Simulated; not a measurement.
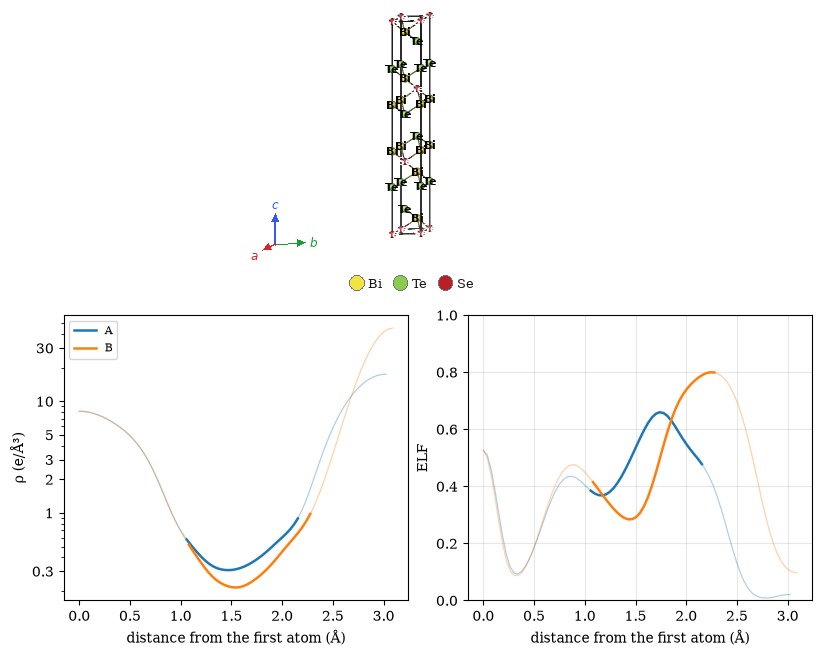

*Bi₂Te₂Se. Valence charge density (pseudo) and electron localisation function along straight lines between neighbouring atoms. Thin, pale parts lie inside the atomic spheres. The structure is drawn too.*

Space group R-3m; a structure from a database of computed crystals, not necessarily the ambient phase.

Theory: DFT LDA, scalar-relativistic, plane waves, PAW.

Core electrons are frozen (PAW), and the valence fields are smoothed inside the atomic spheres.

Which curve belongs to which contact (Bi–Se and Bi–Te)? The first atom named is at distance zero.

Answer. Curve A: Bi–Te (3.02 Å): ρ at the midpoint is about 0.31 e/Å³; the ELF peaks at about 0.65 in the valence shell of Te, 1.3 Å from its nucleus, and drops to about 0.35 between the two atoms. Curve B: Bi–Se (3.09 Å): the density is about 0.21 e/Å³ at the midpoint; the ELF is about 0.30 at the midpoint.

The LDA relaxation behind this (5 atoms in its input) needed 3 s on 8 threads of Intel Xeon Platinum 8375C (Ice Lake), with a peak memory of 0.62 GiB. The host was shared, and the program was a development build.
